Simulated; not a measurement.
System: SiC, space group F-43m (No. 216).

Structure:
```yaml
crystal:
  lattice:
    - [0.00000, 2.17400, 2.17400]
    - [2.17400, 0.00000, 2.17400]
    - [2.17400, 2.17400, 0.00000]
  atoms:
    - { symbol: Si, position: [0.00000, 0.00000, 0.00000] }
    - { symbol: C, position: [0.75000, 0.75000, 0.75000] }
```

How it was computed, with an electronic-structure code: deformation of a crystal at fixed volume, lengths along the axis scaled against those across it, fractional coordinates fixed, by plane-wave density functional theory with PAW datasets, free energies less that of the undisturbed cell; scalar-relativistic. Level: PBE, no spin polarisation.

| setting | value |
| --- | --- |
| wave cutoff | 420 eV |
| k mesh | 12×12×12 |
| occupations | Gaussian |
| smearing width | 0.05 eV |
| k shift | (0, 0, 0) (mesh steps) |
| start | as given |
| path | trigonal |
| axis direction | (0.5774, 0.5774, 0.5774) (Cartesian unit vector) |

Predict the energy change against relative axial ratio. The relative axial ratio takes the values 0.50, 0.60, 0.71, 0.85, 0.93, 1.00, 1.08, 1.20, 1.41, 1.70, 2.00.

The energy change is 8041 meV/atom at relative axial ratio 0.50 and 2914 meV/atom at 2.00; the lowest computed point is at relative axial ratio 1.00 (0 meV/atom), and no other minimum shows.

```tsv
axial ratio relative to the start	energy change (meV/atom)
0.50	8041
0.60	4022
0.71	1676
0.85	343
0.93	65
1.00	0
1.08	68
1.20	362
1.41	1158
1.70	2153
2.00	2914
```

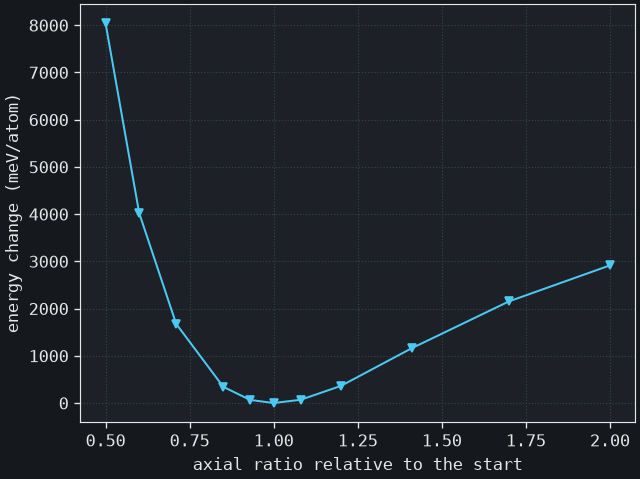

Keep in mind: atoms far too close at some points of the scan; gap closes along the scan on a mesh chosen for the insulator; reference crystal is not relaxed.

Cost: 11 of the runs behind this (PBE single point; inputs of 2 atoms) took 2.2 to 6.1 s of wall time each (median 3.9 s), on one thread of Arm Neoverse V1. Launch command: `dft run input.yaml --threads 1 --pin off --max-ram 2560MiB --backend cpu --events-out ev --progress --plain --runs-dir out`. The hosts were shared, so the times are rough. The program was a development build.
